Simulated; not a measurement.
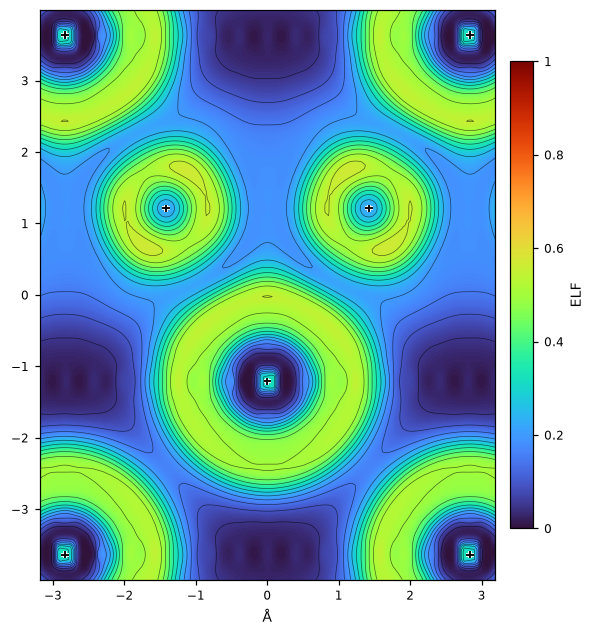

The ELF on a plane through atoms (crosses mark nuclei in the plane).

The calculation used an electronic-structure code, DFT PBEsol, scalar-relativistic, plane waves, PAW.

Candidates:
A. ZnO, a = 3.23 Å, b = 3.23 Å, c = 5.21 Å, α = 90.00°, β = 90.00°, γ = 120.00°. Space group P6₃mc.
B. AlCo, a = 2.82 Å, b = 2.82 Å, c = 2.82 Å, α = 90.00°, β = 90.00°, γ = 90.00°. Space group Pm-3m; a structure from a database of computed crystals, not necessarily the ambient phase; computed without spin polarisation.
C. TePd, a = 4.20 Å, b = 4.20 Å, c = 5.67 Å, α = 90.00°, β = 90.00°, γ = 120.00°. Space group P6₃/mmc; changed on purpose from its base cell (volume × 1.03, shape and atoms relaxed); computed pressure about −3 GPa in this cell.

Which system is this?

Answer. Candidate C: TePd on the (110) plane of the conventional cell, which holds Te and Pd. Te–Pd (2.81 Å): the ELF is about 0.40 at the midpoint and 0.20 at its lowest between the atoms (no shared electron pair shows on this line).

Timing: 3 timed runs behind this (inputs of 2 to 4 atoms) took 5.5 to 34 s of wall time each, on 1 to 2 threads of Intel Xeon 6975P-C (Granite Rapids) or Intel Xeon Platinum 8259CL (Skylake/Cascade Lake). The hosts were shared with other jobs. The program was a development build.
